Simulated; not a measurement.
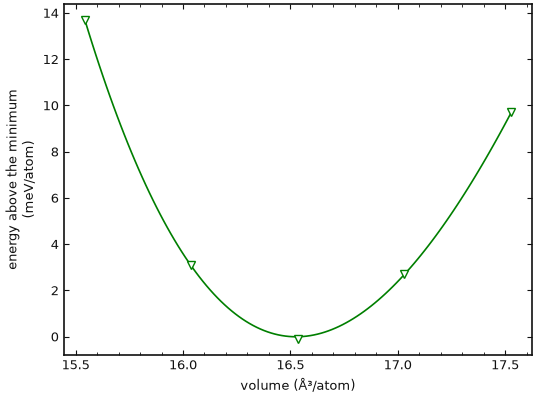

The figure shows the energy above the minimum against volume.

Calculation: third-order Birch-Murnaghan fit to density functional energies at scaled volumes of the given relaxed cell, shape and atoms relaxed at each volume (as far as symmetry leaves them free); energies count from the fitted minimum; plane waves with PAW datasets, Γ-centred k mesh. Level: PBE, collinear spin. The state reached is ferromagnetic.

### For which of these solids was it computed?
A. TiCo, Pm-3m (No. 221)
B. MnS, Fm-3m (No. 225)
C. Co, P6_3/mmc (No. 194)

B, MnS: energy above the minimum from −0.1 meV/atom to 13.7 meV/atom, V0 16.53 Å³/atom, B0 61.8 GPa. The others give: TiCo, energy above the minimum from 0.0 meV/atom to 27.2 meV/atom, V0 13.31 Å³/atom, B0 163 GPa; Co, energy above the minimum from 0.0 meV/atom to 29.9 meV/atom, V0 10.85 Å³/atom, B0 220 GPa.

For MnS, limits of the calculation: another magnetic order may lie lower; pressure derivative unusual.

Run times: 15 of the runs behind this (inputs of 2 atoms) took 12 to 53 s of wall time each (median 25 s), on 1 to 2 threads of various AMD EPYC, Arm Neoverse and Intel Xeon processors. The hosts were shared, so the times are rough. The program was a development build.
